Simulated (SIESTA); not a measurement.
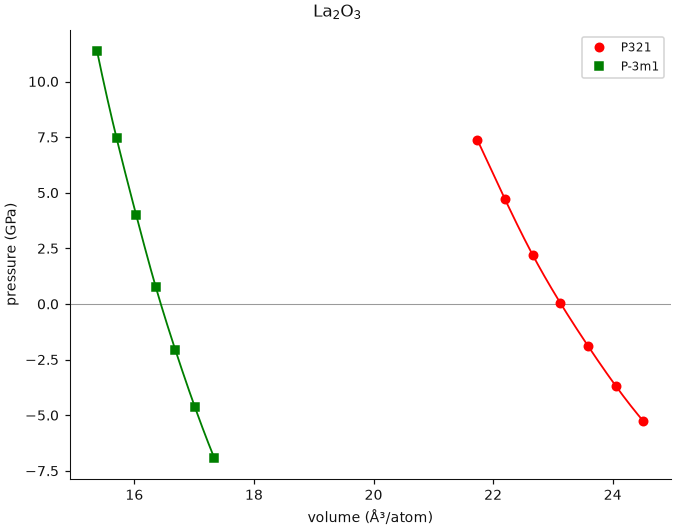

Calculation (SIESTA 5.4.2): DFT in numerical atomic orbitals with pseudopotentials, no spin polarisation; energies at scaled volumes of the given cell, shape and fractions fixed, counted from the fit's minimum, third-order Birch-Murnaghan fit. Level: LDA.

```json
{"setting": "occupations", "value": "Fermi–Dirac"}
{"setting": "smearing width", "value": "0.05 eV"}
{"setting": "potentials", "value": "PseudoDojo 0.4 standard, converted to PSML, two zetas on semicore shells"}
```

**Figure.** Pressure against volume, with one curve for each structure, for La₂O₃.

Settings that differ: P321: k mesh 4×4×6; P-3m1: k mesh 6×6×4.

The fitted equilibrium volumes, smallest first, are P-3m1 16.445, P321 23.134 Å³/atom. The fitted bulk moduli, smallest first, are P321 103.2, P-3m1 146.9 GPa. For P321, the pressure falls from 7.38 GPa at volume 21.74 Å³/atom to −5.26 GPa at 24.51 Å³/atom, and changes sign near 23.14 Å³/atom. For P-3m1, the pressure falls from 11.38 GPa at volume 15.38 Å³/atom to −6.93 GPa at 17.34 Å³/atom, and changes sign near 16.45 Å³/atom.

Limits of the calculation: mulliken charges mean little with such far-reaching orbitals; potentials made for another functional; the atomic fractions, and in a volume scan the shape, are frozen while scaling, which makes layered, chain and framework solids too stiff.

Time and hardware: of two timed runs behind this (LDA equation of state; inputs of 5 atoms), the shorter needed 18 min of wall time and the longer 39 min, on one thread of AMD EPYC 7R43 (Zen 3) or Intel Xeon at 2.5 GHz (Skylake/Cascade Lake). The hosts were shared with other jobs, which can slow a run.
